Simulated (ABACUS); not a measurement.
# Geometry relaxation, with input and output: CuI (part 1 of 2)

System: CuI (F-43m, 2 atoms in the cell).
Method: Kohn-Sham DFT of a periodic cell, TPSS, SG15 ONCV 1.2 PBE, no spin polarisation (ABACUS 3.10.1).

The structure derives from an entry of the Crystallography Open Database.

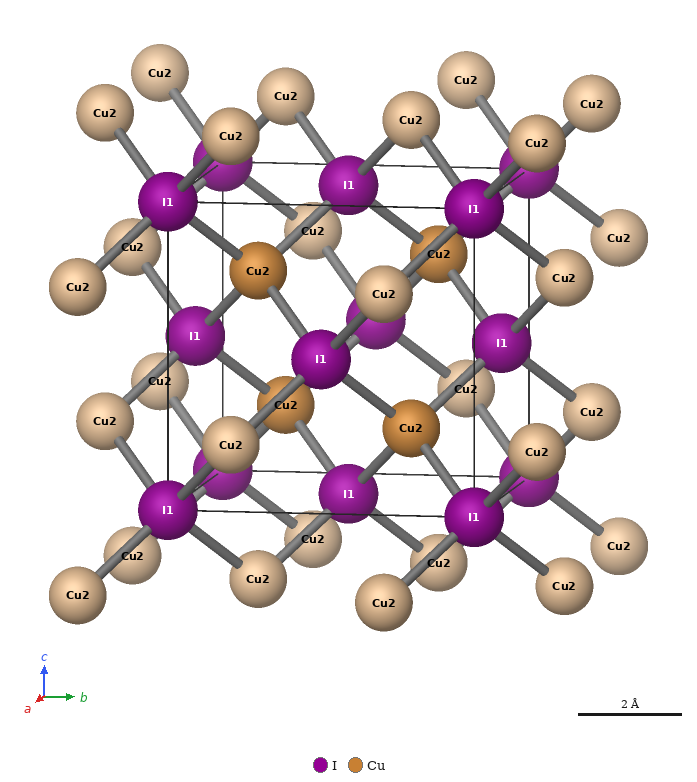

*The input geometry (ball-and-stick view of the cell 4 times as large as that of the calculation, set on its symmetry axes, seen slightly off an axis; neighbours outside the cell are drawn fainter; atoms are numbered from 1 in the order of the input).*

Near neighbours in the crystal (not all of them lie inside the picture): I has 4 Cu at 2.63 Å; Cu has 4 I at 2.63 Å.

Summary

| quantity | value |
| --- | --- |
| outcome | converged |
| space group (tolerance 0.01 Å) | F-43m (216) |
| electrons treated | 36 |
| free energy | −7667.0723 eV |
| Fermi energy | 9.658 eV |
| gap on the k-point mesh | 1.33 eV |
| pressure | 0.00 GPa |
| final volume | 56.04 Å³ |
| largest force (length of the vector) at the end | under 0.001 eV/Å |
| final cell | a = 4.295 Å, b = 4.295 Å, c = 4.295 Å, α = 60.00°, β = 60.00°, γ = 60.00° |
| hardware | 4 threads of Intel Xeon @ 2.50GHz (Skylake/Cascade Lake), 16 GiB of memory available, shared host |

Input
```
INPUT_PARAMETERS
suffix              CuI
calculation         cell-relax
basis_type          pw
pseudo_dir          ./
symmetry            1
dft_functional      MGGA_X_TPSS+MGGA_C_TPSS
ecutwfc             106
pseudo_rcut         10
nspin               1
nbands              22
ks_solver           dav
smearing_method     fd
smearing_sigma      0.00367493
scf_thr             1e-08
scf_nmax            100
mixing_type         broyden
mixing_beta         0.7
cal_force           1
cal_stress          1
mixing_tau          1
relax_nmax          60
force_thr_ev        0.005
relax_method        cg
out_stru            1
stress_thr          0.5
kpar                4
```

File STRU
```
ATOMIC_SPECIES
I 126.9045 I_ONCV_PBE-1.2.upf
Cu 63.5460 Cu_ONCV_PBE-1.2.upf

LATTICE_CONSTANT
1.8897261246

LATTICE_VECTORS
0.0000000000 3.0315000000 3.0315000000
3.0315000000 0.0000000000 3.0315000000
3.0315000000 3.0315000000 0.0000000000

ATOMIC_POSITIONS
Cartesian

I
0.0
1
0.0000000000 0.0000000000 0.0000000000 1 1 1

Cu
0.0
1
4.5472500000 4.5472500000 4.5472500000 1 1 1
```

File KPT
```
K_POINTS
0
Gamma
5 5 5 0 0 0
```

Launched with:
```bash
OMP_NUM_THREADS=1 mpirun -np 4 abacus > log
```

Log
```
ABACUS v3.10.1

               Atomic-orbital Based Ab-initio Computation at UStc

 ------------------------------------------------------------------------------------

 READING GENERAL INFORMATION
                           global_out_dir = OUT.CuI/
                           global_in_card = INPUT
                               pseudo_dir = ./
                              orbital_dir =
                                    DSIZE = 4
                                    GSIZE = 1

 READING UNITCELL INFORMATION
                                    ntype = 2
                  lattice constant (Bohr) = 1.88973
              lattice constant (Angstrom) = 1

 READING ATOM TYPE 1
                               atom label = I
                      L=0, number of zeta = 1
                      L=1, number of zeta = 1
                      L=2, number of zeta = 1
             number of atom for this type = 1

 READING ATOM TYPE 2
                               atom label = Cu
                      L=0, number of zeta = 1
                      L=1, number of zeta = 1
                      L=2, number of zeta = 1
             number of atom for this type = 1

                        TOTAL ATOM NUMBER = 2
CARTESIAN COORDINATES ( UNIT =       1.889726124600 Bohr ).
    atom                   x                   y                   z     mag                  vx                  vy                  vz
tauc_I1            0.0000000000        0.0000000000        0.0000000000  0.0000        0.0000000000        0.0000000000        0.0000000000
tauc_Cu1            4.5472500000        4.5472500000        4.5472500000  0.0000        0.0000000000        0.0000000000        0.0000000000

                          Volume (Bohr^3) = 376.01
                             Volume (A^3) = 55.7189

 Lattice vectors: (Cartesian coordinate: in unit of a_0)
                   +0             +3.0315             +3.0315
              +3.0315                  +0             +3.0315
              +3.0315             +3.0315                  +0
 Reciprocal vectors: (Cartesian coordinate: in unit of 2 pi/a_0)
            -0.164935           +0.164935           +0.164935
            +0.164935           -0.164935           +0.164935
            +0.164935           +0.164935           -0.164935
 The esolver type has been set to : ksdft_pw

                PAO radial cut off (Bohr) = 10

 Read in pseudopotential file is I_ONCV_PBE-1.2.upf
                     pseudopotential type = NC
          exchange-correlation functional = PBE
                 nonlocal core correction = 0
                        valence electrons = 17
                                     lmax = 2
                           number of zeta = 0
                     number of projectors = 6
                           L of projector = 0
                           L of projector = 0
                           L of projector = 1
                           L of projector = 1
                           L of projector = 2
                           L of projector = 2
 XC functional updated to : MGGA_X_TPSS+MGGA_C_TPSS
          exchange-correlation functional = MGGA_X_TPSS+MGGA_C_TPSS
                PAO radial cut off (Bohr) = 10

 Read in pseudopotential file is Cu_ONCV_PBE-1.2.upf
                     pseudopotential type = NC
          exchange-correlation functional = PBE
                 nonlocal core correction = 0
                        valence electrons = 19
                                     lmax = 2
                           number of zeta = 0
                     number of projectors = 6
                           L of projector = 0
                           L of projector = 0
                           L of projector = 1
                           L of projector = 1
                           L of projector = 2
                           L of projector = 2
 XC functional updated to : MGGA_X_TPSS+MGGA_C_TPSS
          exchange-correlation functional = MGGA_X_TPSS+MGGA_C_TPSS
     initial pseudo atomic orbital number = 0

 SETUP THE ELECTRONS NUMBER
             electron number of element I = 17
       total electron number of element I = 17
            electron number of element Cu = 19
      total electron number of element Cu = 19
            AUTOSET number of electrons:  = 36
                           occupied bands = 18
                                   NBANDS = 22
                                   NLOCAL = 18

%%%%%%%%%%%%%%%%%%%%%%%%%%%%%%%%%%%%%%%%%%%%%%%%%%%%%%%%%%%%%%%%%%%%%%%%%%%%%%%%%%%%%%%%%%%%%%%%%%%%%%%%%%
 Warning: the number of valence electrons in pseudopotential > 7 for I: [Kr] 4d10 5s2 5p5
 Warning: the number of valence electrons in pseudopotential > 11 for Cu: [Ar] 3d10 4s1
 Pseudopotentials with additional electrons can yield (more) accurate outcomes, but may be less efficient.
 If you're confident that your chosen pseudopotential is appropriate, you can safely ignore this warning.
%%%%%%%%%%%%%%%%%%%%%%%%%%%%%%%%%%%%%%%%%%%%%%%%%%%%%%%%%%%%%%%%%%%%%%%%%%%%%%%%%%%%%%%%%%%%%%%%%%%%%%%%%%

 SETUP THE PLANE WAVE BASIS
 energy cutoff for charge/potential (unit:Ry) = 424
            fft grid for charge/potential = [ 54, 54, 54 ]
                        fft grid division = [ 1, 1, 1 ]
        big fft grid for charge/potential = [ 54, 54, 54 ]
                                     nbxx = 157464
                                     nrxx = 157464

 SETUP PLANE WAVES FOR CHARGE/POTENTIAL
                    number of plane waves = 55369
                         number of sticks = 1915

 PARALLEL PW FOR CHARGE/POTENTIAL
     PROC   COLUMNS(POT)             PW
        1           1915          55369
 --------------- sum -------------------
        1           1915          55369
                            number of |g| = 472
                                  max |g| = 38.3025
                                  min |g| = 0

----------- Double Check Mixing Parameters Begin ------------
mixing_type: broyden
mixing_beta: 0.7
mixing_gg0: 1
mixing_gg0_min: 0.1
mixing_ndim: 8
----------- Double Check Mixing Parameters End ------------

 LATTICE VECTORS: (CARTESIAN COORDINATE: IN UNIT OF A0)
                   +0             +3.0315             +3.0315
              +3.0315                  +0             +3.0315
              +3.0315             +3.0315                  +0
                       right hand lattice = 1
                                   NORM_A = 4.28719
                                   NORM_B = 4.28719
                                   NORM_C = 4.28719
                           ALPHA (DEGREE) = 60
                           BETA  (DEGREE) = 60
                           GAMMA (DEGREE) = 60

 The lattice vectors have been changed (STRU_SIMPLE.cif)

(for optimal symmetric configuration:)
                             BRAVAIS TYPE = 3
                     BRAVAIS LATTICE NAME = 03. Cubic F (face-centered)
                                    ibrav = 3
                                    IBRAV = 3
                                  BRAVAIS = FACE CENTERED CUBIC
                       LATTICE CONSTANT A = 6.063
Original cell was already a primitive cell.
                        ROTATION MATRICES = 48
              PURE POINT GROUP OPERATIONS = 24
                   SPACE GROUP OPERATIONS = 24
                                       C2 = 3
                                       C3 = 8
                                       C4 = 0
                                       C6 = 0
                                       S1 = 6
                                       S3 = 0
                                       S4 = 6
                                       S6 = 0
                              POINT GROUP = T_d
                                       C2 = 3
                                       C3 = 8
                                       C4 = 0
                                       C6 = 0
                                       S1 = 6
                                       S3 = 0
                                       S4 = 6
                                       S6 = 0
               POINT GROUP IN SPACE GROUP = T_d

 SETUP K-POINTS
                                    nspin = 1
                   Input type of k points = Monkhorst-Pack(Gamma)
                                   nkstot = 125
                       right hand lattice = 1
(for reciprocal lattice: )
                             BRAVAIS TYPE = 2
                     BRAVAIS LATTICE NAME = 02. Cubic I (body-centered)
                                    ibrav = 2
                       right hand lattice = 1
(for k-lattice: )
                             BRAVAIS TYPE = 2
                     BRAVAIS LATTICE NAME = 02. Cubic I (body-centered)
                                    ibrav = 2
                       right hand lattice = 1
                        ROTATION MATRICES = 48
                               nkstot_ibz = 10
K-POINTS REDUCTION ACCORDING TO SYMMETRY
     IBZ    DIRECT_X    DIRECT_Y    DIRECT_Z  WEIGHT  ibz2bz
       1  0.00000000  0.00000000  0.00000000  0.0080       0
       2  0.20000000  0.20000000  0.20000000  0.0640       1
       3  0.40000000  0.40000000  0.40000000  0.0640       2
       4  0.20000000  0.20000000  0.00000000  0.0480       6
       5  0.40000000  0.40000000  0.20000000  0.1920       7
       6 -0.40000000  0.40000000  0.40000000  0.1920       8
       7  0.40000000  0.20000000  0.20000000  0.0960       9
       8  0.40000000  0.40000000  0.00000000  0.0480      12
       9 -0.20000000  0.40000000  0.40000000  0.0960      13
      10 -0.40000000  0.40000000  0.20000000  0.1920      38

                               nkstot now = 10
[... K-POINTS DIRECT COORDINATES: 10 rows ...]

           k-point number in this process = 3
       minimum distributed K point number = 2
[... stars of the k points ...]

[... K-POINTS CARTESIAN COORDINATES: 3 rows ...]

[... K-POINTS DIRECT COORDINATES: 3 rows ...]

 SETUP PLANE WAVES FOR WAVE FUNCTIONS
     energy cutoff for wavefunc (unit:Ry) = 106
              fft grid for wave functions = [ 54, 54, 54 ]
                    number of plane waves = 7727
                         number of sticks = 511

 PARALLEL PW FOR WAVE FUNCTIONS
     PROC   COLUMNS(POT)             PW
        1            511           7727
 --------------- sum -------------------
        1            511           7727

 SETUP NONLOCAL PSEUDOPOTENTIALS IN PLANE WAVE BASIS
 I non-local projectors:
 projector 1 L=0
 projector 2 L=0
 projector 3 L=1
 projector 4 L=1
 projector 5 L=2
 projector 6 L=2
 Cu non-local projectors:
 projector 1 L=0
 projector 2 L=0
 projector 3 L=1
 projector 4 L=1
 projector 5 L=2
 projector 6 L=2
      TOTAL NUMBER OF NONLOCAL PROJECTORS = 36

 Init Non-Local PseudoPotential table :
 Init Non-Local-Pseudopotential done.

                                     npwx = 6934

 -------------------------------------------
 STEP OF RELAXATION : 1
 -------------------------------------------
                                 init_chg = atomic

 PW ALGORITHM --------------- ION=   1  ELEC=   1--------------------------------

 Notice: Threshold on eigenvalues was too large.
 hsover_error=0.36 > DRHO=0.158633
 Origin diag ethr = 0.01
 New diag ethr = 0.000440647

 Density error is 0.160990979598
                          Error Threshold = 0.000440647167116
----------------------------------------------------------
     Energy           Rydberg                 eV
----------------------------------------------------------
 E_KohnSham     -563.4249345327      -7665.7895049219
 E_Harris       -554.6044952619      -7545.7812719761
 E_Fermi        0.6374644803         8.6731492053
----------------------------------------------------------

 PW ALGORITHM --------------- ION=   1  ELEC=   2--------------------------------

 Density error is 0.129552611786
                          Error Threshold = 0.00044719716555
----------------------------------------------------------
     Energy           Rydberg                 eV
----------------------------------------------------------
 E_KohnSham     -563.4715450643      -7666.4236737388
 E_Harris       -570.2503662094      -7758.6542670340
 E_Fermi        0.7431275903         10.1107695687
----------------------------------------------------------

 PW ALGORITHM --------------- ION=   1  ELEC=   3--------------------------------

 Density error is 0.0125907554705
                          Error Threshold = 0.000359868366073
----------------------------------------------------------
     Energy           Rydberg                 eV
----------------------------------------------------------
 E_KohnSham     -563.5159011103      -7667.0271687047
 E_Harris       -560.7527214054      -7629.4321801200
 E_Fermi        0.6957411316         9.4660437234
----------------------------------------------------------

 PW ALGORITHM --------------- ION=   1  ELEC=   4--------------------------------

 Density error is 0.000854697030611
                          Error Threshold = 3.49743207513e-05
----------------------------------------------------------
     Energy           Rydberg                 eV
----------------------------------------------------------
 E_KohnSham     -563.5188705234      -7667.0675696428
 E_Harris       -562.8716801446      -7658.2620928002
 E_Fermi        0.7104989140         9.6668336531
----------------------------------------------------------

 PW ALGORITHM --------------- ION=   1  ELEC=   5--------------------------------
```
